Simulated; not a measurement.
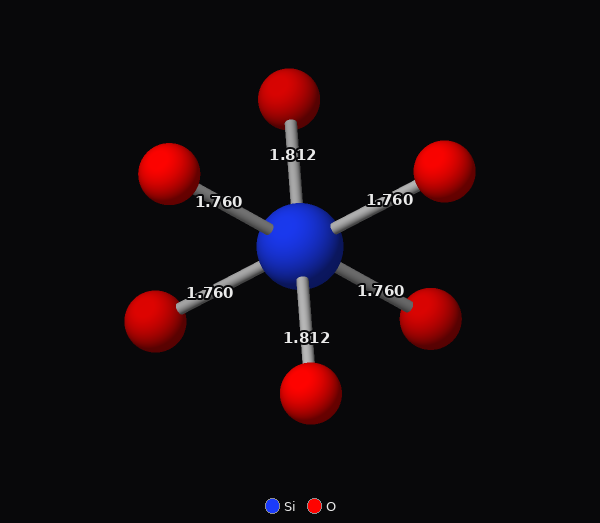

The surroundings of site Si1 (at 0.000, 0.000, 0.000) in SiO$_{2}$ (P4_2/mnm), with bond lengths in Å.

Source of the atomic positions: a calculation's input that goes back to an entry of the Crystallography Open Database (an earlier step may have relaxed or displaced it).

```xyz
6
Lattice="4.1852 0.0000 0.0000 0.0000 4.1852 0.0000 0.0000 0.0000 2.6688" Properties=species:S:1:pos:R:3 pbc="T T T"
Si    0.0000    0.0000    0.0000
Si    2.0926    2.0926    1.3344
O     1.2811    1.2811    0.0000
O     0.8115    3.3737    1.3344
O     2.9041    2.9041    0.0000
O     3.3737    0.8115    1.3344
```

Bond valence s = exp((R0 − d)/b), R0 fitted to published crystal structures with b = 0.37 Å; R0 in Å: Si4+–O 1.620.

**Calculate the bond-valence sum of Si1 from the bonds drawn.**

4 × 0.685 + 2 × 0.595 = 3.93 v.u., against a formal valence of 4: a close match.

**And over the whole structure?**

| site | x, y, z | formal valence | bond-valence sum | difference |
| --- | --- | --- | --- | --- |
| Si1 | 0.000, 0.000, 0.000 | +4 | 4.09 | 0.09 |
| O1 | 0.306, 0.306, 0.000 | −2 | 2.04 | 0.04 |

These sums include all anions within 5 Å. The global instability index (root mean square of the differences over all atoms) is 0.06 v.u.: little strain. The cell was not relaxed for this table, and a volume that is off by a few per cent shifts all sums together.

The PBE single point behind this (6 atoms in its input) took 1 s of wall time on 4 threads of Arm Neoverse V2, with a peak memory of 0.34 GiB. The command was `dft run input.yaml --threads 4 --pin off --max-ram 5529MiB --backend cpu --events-out ev --progress --plain --runs-dir out`. The host was shared with other jobs. The program was a development build.
